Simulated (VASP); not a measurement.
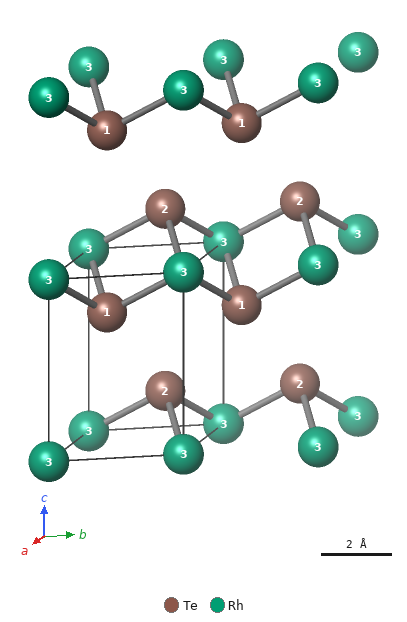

Fig. 1: The starting structure (ball-and-stick view of the cell of the calculation, repeated 1 × 2 × 2, seen slightly off an axis; atoms are numbered from 1 in the order of the input). Near neighbours in the crystal (not all of them lie inside the picture): Te has 3 Rh at 2.68 Å; Rh has 6 Te at 2.68 Å.

## Geometry relaxation, with input and output: RhTe2 (part 1 of 2)

The run: geometry relaxation of RhTe2 (P-3m1, 3 atoms in the cell). Method and program: Kohn-Sham DFT of a periodic cell, PBE, VASP PAW PBE potentials, recommended, no spin polarisation (VASP 6.6.1).

The structure derives from an entry of the Crystallography Open Database. It belongs to a series of runs on one base structure; here: strain = 0.02.

### INCAR
```
SYSTEM = Te2Rh
PREC     = Accurate       ! precision mode
ENCUT    = 520            ! plane-wave cutoff, eV
EDIFF    = 1E-7           ! SCF threshold, eV
ISMEAR   = -1             ! smearing method
SIGMA    = 0.05           ! smearing width, eV
LREAL    = .False.        ! projectors in reciprocal space
LASPH    = .True.         ! aspherical terms in the spheres
NELM     = 80             ! most SCF steps
ALGO     = Fast           ! electronic algorithm
ISIF     = 2              ! what is computed and relaxed
LWAVE    = .False.        ! write WAVECAR
LCHARG   = .False.        ! write CHGCAR
GGA      = PE             ! functional
IBRION   = 2              ! ionic algorithm
NSW      = 60             ! ionic steps
EDIFFG   = -0.01          ! ionic threshold
```

### KPOINTS
```
regular mesh
0
Gamma
  8 8 5
  0 0 0
```

### POSCAR
```
Te2Rh
1.0
    3.9984000000      0.0000000000      0.0000000000
   -1.9992000000      3.4627159745      0.0000000000
    0.0000000000      0.0000000000      5.4100000000
Te Rh
2 1
Direct
    0.6666666667      0.3333333333      0.7500000000
    0.3333333333      0.6666666667      0.2500000000
    0.0000000000      0.0000000000      0.0000000000
```

Launch command:
```bash
cat potpaw_PBE.64/Te/POTCAR potpaw_PBE.64/Rh_pv/POTCAR > POTCAR
mpirun -np 1 vasp_std > vasp.out
```

### OSZICAR
```
N       E                     dE             d eps       ncg     rms          rms(c)
DAV:   1     0.153677479296E+03    0.15368E+03   -0.14076E+04  1672   0.139E+03
DAV:   2    -0.871391949797E+01   -0.16239E+03   -0.16026E+03  1674   0.304E+02
DAV:   3    -0.148224453559E+02   -0.61085E+01   -0.60011E+01  1613   0.568E+01
DAV:   4    -0.149273674594E+02   -0.10492E+00   -0.10415E+00  1676   0.716E+00
DAV:   5    -0.149291763805E+02   -0.18089E-02   -0.18088E-02  1606   0.884E-01    0.103E+01
RMM:   6    -0.147617971153E+02    0.16738E+00   -0.32090E-01  1360   0.505E+00    0.575E+00
RMM:   7    -0.147674059724E+02   -0.56089E-02   -0.31822E-01  1360   0.260E+00    0.219E+00
RMM:   8    -0.147170890156E+02    0.50317E-01   -0.16379E-01  1360   0.355E+00    0.462E-01
RMM:   9    -0.147161299339E+02    0.95908E-03   -0.18189E-02  1370   0.918E-01    0.169E-01
RMM:  10    -0.147163121106E+02   -0.18218E-03   -0.20248E-03  1403   0.324E-01    0.102E-01
RMM:  11    -0.147163608808E+02   -0.48770E-04   -0.35356E-04  1387   0.162E-01    0.289E-02
RMM:  12    -0.147163578591E+02    0.30218E-05   -0.15350E-04  1401   0.873E-02    0.109E-02
RMM:  13    -0.147163601400E+02   -0.22810E-05   -0.29031E-05  1503   0.410E-02    0.665E-03
RMM:  14    -0.147163592710E+02    0.86898E-06   -0.45092E-06  1400   0.151E-02    0.218E-03
RMM:  15    -0.147163593588E+02   -0.87761E-07   -0.92313E-07  1219   0.736E-03
   1 F= -.14716359E+02 E0= -.14710310E+02  d E =-.147164E+02
       N       E                     dE             d eps       ncg     rms          rms(c)
DAV:   1    -0.147164228105E+02   -0.63539E-04   -0.19966E-03  1417   0.224E-01    0.214E-02
RMM:   2    -0.147164285277E+02   -0.57172E-05   -0.59033E-05  1246   0.459E-02    0.104E-02
RMM:   3    -0.147164293729E+02   -0.84525E-06   -0.57488E-06  1245   0.186E-02    0.696E-03
RMM:   4    -0.147164298156E+02   -0.44270E-06   -0.13795E-06  1245   0.948E-03    0.479E-03
RMM:   5    -0.147164301681E+02   -0.35241E-06   -0.47835E-07  1090   0.619E-03    0.931E-04
RMM:   6    -0.147164301740E+02   -0.59135E-08   -0.92208E-08   801   0.232E-03
   2 F= -.14716430E+02 E0= -.14710368E+02  d E =-.708152E-04
       N       E                     dE             d eps       ncg     rms          rms(c)
DAV:   1    -0.147164580790E+02   -0.27911E-04   -0.14517E-03  1384   0.191E-01    0.188E-02
RMM:   2    -0.147164620265E+02   -0.39475E-05   -0.39973E-05  1240   0.395E-02    0.896E-03
RMM:   3    -0.147164626163E+02   -0.58976E-06   -0.41717E-06  1292   0.166E-02    0.611E-03
RMM:   4    -0.147164629040E+02   -0.28774E-06   -0.96267E-07  1233   0.825E-03    0.453E-03
RMM:   5    -0.147164632779E+02   -0.37390E-06   -0.33958E-07   958   0.517E-03    0.749E-04
RMM:   6    -0.147164632835E+02   -0.55638E-08   -0.64009E-08   780   0.204E-03
   3 F= -.14716463E+02 E0= -.14710392E+02  d E =-.103925E-03
```

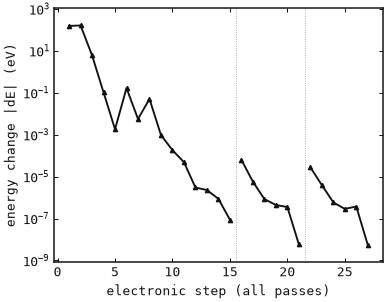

Fig. 2: Convergence of the self-consistent field: energy change |dE| against the electronic step. Each stretch between dotted lines is the SCF of one geometry step of a relaxation. The 3 ionic steps take 6 to 15 electronic steps each. The density is held fixed in the first few steps, and dE rises again when its update begins.

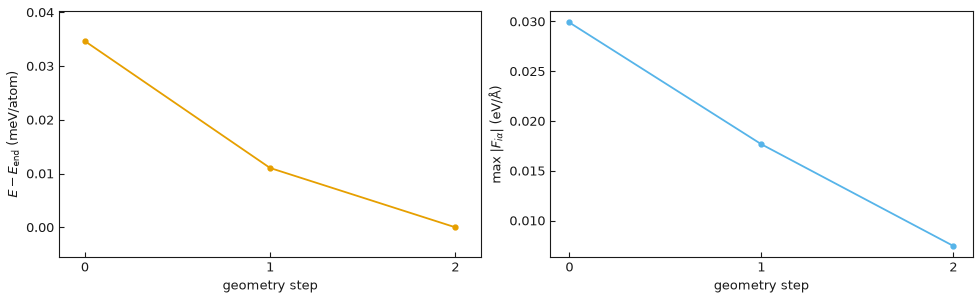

Fig. 3: Progress of the relaxation, step by step (steps are counted from 0). After 2 geometry steps the energy has fallen by next to nothing (0.0 meV per atom). Largest force component: 0.03 eV/Å at the start, 0.0075 eV/Å at the end. No atom moves by more than 0.005 Å. The lattice vectors keep their values. The space group stays P-3m1 (No. 164).

### Parts of OUTCAR
```
SYSTEM = Te2Rh
   PREC = Accurate
   ENCUT = 520
   EDIFF = 1E-7
   ISMEAR = -1
   LREAL = .False.
   LASPH = .True.
   NELM = 80
   ISIF = 2
   GGA = PE
   IBRION = 2
   NSW = 60
   EDIFFG = -0.01

 ion  position               nearest neighbor table
   1  0.667  0.333  0.750-   3 2.68   3 2.68   3 2.68   2 3.56   2 3.56   2 3.56   2 3.56   2 3.56
                             2 3.56
   2  0.333  0.667  0.250-   3 2.68   3 2.68   3 2.68   1 3.56   1 3.56   1 3.56   1 3.56   1 3.56
                             1 3.56
   3  0.000  0.000  0.000-   1 2.68   2 2.68   1 2.68   2 2.68   1 2.68   2 2.68

  LATTYP: Found a hexagonal cell.
 ALAT       =     3.9984000000
 C/A-ratio  =     1.3530412165

  Lattice vectors:

 A1 = (   3.9984000000,   0.0000000000,   0.0000000000)
 A2 = (  -1.9992000000,   3.4627159745,   0.0000000000)
 A3 = (   0.0000000000,   0.0000000000,   5.4100000000)

Analysis of symmetry for initial positions (statically):
=====================================================================
 Subroutine PRICEL returns:
 Original cell was already a primitive cell.

 Routine SETGRP: Setting up the symmetry group for a
 hexagonal supercell.

 Subroutine GETGRP returns: Found 12 space group operations
 (whereof 12 operations were pure point group operations)
 out of a pool of 24 trial point group operations.

The static configuration has the point symmetry D_3d.

Analysis of symmetry for dynamics (positions and initial velocities):
=====================================================================
 Subroutine PRICEL returns:
 Original cell was already a primitive cell.

 Routine SETGRP: Setting up the symmetry group for a
 hexagonal supercell.

 Subroutine GETGRP returns: Found 12 space group operations
 (whereof 12 operations were pure point group operations)
 out of a pool of 24 trial point group operations.

The dynamic configuration has the point symmetry D_3d.

 Subroutine INISYM returns: Found 12 space group operations
 (whereof 12 operations are pure point group operations),
 and found     1 'primitive' translations

----------------------------------------------------------------------------------------

                                     Primitive cell

  volume of cell :      74.9032

  direct lattice vectors                    reciprocal lattice vectors
     3.998400000  0.000000000  0.000000000     0.250100040  0.144395325  0.000000000
    -1.999200000  3.462715975  0.000000000     0.000000000  0.288790651  0.000000000
     0.000000000  0.000000000  5.410000000     0.000000000  0.000000000  0.184842884

  length of vectors
     3.998400000  3.998400000  5.410000000     0.288790651  0.288790651  0.184842884

  position of ions in fractional coordinates (direct lattice)
     0.666666667  0.333333333  0.750000000
     0.333333333  0.666666667  0.250000000
     0.000000000  0.000000000  0.000000000

  ion indices of the primitive-cell ions
   primitive index   ion index
                 1           1
                 2           2
                 3           3

----------------------------------------------------------------------------------------

 KPOINTS: regular mesh

Automatic generation of k-mesh.
 Grid dimensions read from file:
 generate k-points for:    8    8    5

 Generating k-lattice:

  Cartesian coordinates                     Fractional coordinates (reciprocal lattice)
     0.031262505  0.018049416  0.000000000     0.125000000 -0.000000000  0.000000000
     0.000000000  0.036098831  0.000000000     0.000000000  0.125000000  0.000000000
     0.000000000  0.000000000  0.036968577     0.000000000  0.000000000  0.200000000

  Length of vectors
     0.036098831  0.036098831  0.036968577

  Shift w.r.t. Gamma in fractional coordinates (k-lattice)
     0.000000000  0.000000000  0.000000000

 Subroutine IBZKPT returns following result:
 ===========================================

 Found     40 irreducible k-points:

 Following reciprocal coordinates:
            Coordinates               Weight
  0.000000  0.000000  0.000000      1.000000
  0.125000 -0.000000  0.000000      6.000000
  0.250000 -0.000000  0.000000      6.000000
  0.375000 -0.000000  0.000000      6.000000
  0.500000 -0.000000  0.000000      3.000000
  0.125000  0.125000  0.000000      6.000000
  0.250000  0.125000  0.000000     12.000000
  0.375000  0.125000  0.000000     12.000000
  0.250000  0.250000  0.000000      6.000000
  0.375000  0.250000  0.000000      6.000000
  0.000000  0.000000  0.200000      2.000000
  0.125000 -0.000000  0.200000      6.000000
  0.000000  0.125000  0.200000      6.000000
  0.250000 -0.000000  0.200000      6.000000
  0.000000  0.250000  0.200000      6.000000
  0.375000 -0.000000  0.200000      6.000000
  0.000000  0.375000  0.200000      6.000000
  0.500000 -0.000000  0.200000      6.000000
  0.125000  0.125000  0.200000     12.000000
  0.250000  0.125000  0.200000     12.000000
 -0.125000  0.375000  0.200000     12.000000
  0.375000  0.125000  0.200000     12.000000
 -0.125000  0.500000  0.200000     12.000000
  0.250000  0.250000  0.200000     12.000000
 [... further k-points ...]
   k-points           NKPTS =     40   k-points in BZ     NKDIM =     40   number of bands    NBANDS=     17
   number of dos      NEDOS =    301   number of ions     NIONS =      3
   total plane-waves  NPLWV =  36000
   dimension x,y,z NGX =    30 NGY =   30 NGZ =   40
   dimension x,y,z NGXF=    60 NGYF=   60 NGZF=   80
   ions per type =               2   1
   NGX,Y,Z   is equivalent  to a cutoff of  12.47, 12.47, 12.29 a.u.
   NGXF,Y,Z  is equivalent  to a cutoff of  24.95, 24.95, 24.58 a.u.
 SYSTEM =  Te2Rh
   PREC   = accura    normal or accurate (medium, high low for compatibility)
   ISTART =      0    job   : 0-new  1-cont  2-samecut
   ICHARG =      2    charge: 1-file 2-atom 10-const
   ISPIN  =      1    spin polarized calculation?
   LNONCOLLINEAR =      F non collinear calculations
   LSORBIT =      F    spin-orbit coupling
   LASPH  =      T    aspherical Exc in radial PAW
   ENCUT  =  520.0 eV  38.22 Ry    6.18 a.u.   7.43  7.43 10.06*2*pi/ulx,y,z
   NELM   =     80;   NELMIN=  2; NELMDL= -5     # of ELM steps
   EDIFF  = 0.1E-06   stopping-criterion for ELM
   LREAL  =      F    real-space projection
   EDIFFG = -.1E-01   stopping-criterion for IOM
   NSW    =     60    number of steps for IOM
   IBRION =      2    ionic relax: 0-MD 1-quasi-New 2-CG
   NFREE  =      1    steps in history (QN), initial steepest desc. (CG)
   ISIF   =      2    stress and relaxation
   ISYM   =      2    0-nonsym 1-usesym 2-fastsym
   POTIM  = 0.5000    time-step for ionic-motion
   TEBEG  =    0.0;   TEEND  =   0.0 temperature during run
   PSTRESS=    0.0 pullay stress
   NELECT =      27.0000    total number of electrons
   NUPDOWN=      -1.0000    fix difference up-down
   EMIN   =  10.00;   EMAX   =-10.00  energy-range for DOS
   EFERMI =   0.00;   METHOD = LEGACY
   ISMEAR =    -1;   SIGMA  =   0.05  broadening in eV -4-tet -1-fermi 0-gaus
   EFERMI_NEDOS =   21; number of points for ismear=-14 and -15
   IALGO  =     68    algorithm
   IMIX   =      4    mixing-type and parameters
     AMIX     =   0.40;   BMIX     =  1.00
     AMIX_MAG =   1.60;   BMIX_MAG =  1.00
  volume/ion in A,a.u.               =      24.97       168.49
  Fermi-wavevector in a.u.,A,eV,Ry     =   1.165098  2.201717 18.469289  1.357454
  Thomas-Fermi vector in A             =   2.301628
   LORBIT       =      0    0 simple, 1 ext, 2 COOP (PROOUT), +10 PAW based schemes
   GGA     = PE    functional components
   LHFCALC =     F    Hartree Fock is set to
   AEXX    =    0.0000 exact exchange contribution
   IVDW    =     0    specifies the selected vdW correction
   LEPSILON=     F    determine dielectric tensor
   LRPA    =     F    only Hartree local field effects (RPA)
 conjugate gradient relaxation of ions
 non-spin polarized calculation
 RMM-DIIS sequential band-by-band and
  energy-cutoff  :      520.00
  volume of cell :       74.90
 maximum number of plane-waves:      2043
 NGX is ok and might be reduce to    30
   NGX = 15   NGY = 15   NGZ = 21

--------------------------------------- Ionic step        1  -------------------------------------------

 number of electron      27.0000014 magnetization
```

Run time: the PBE relaxation behind this (3 atoms in its input) took 48 s of wall time on one MPI rank of Intel Xeon 6975P-C (Granite Rapids). The host was shared, so the time is rough.
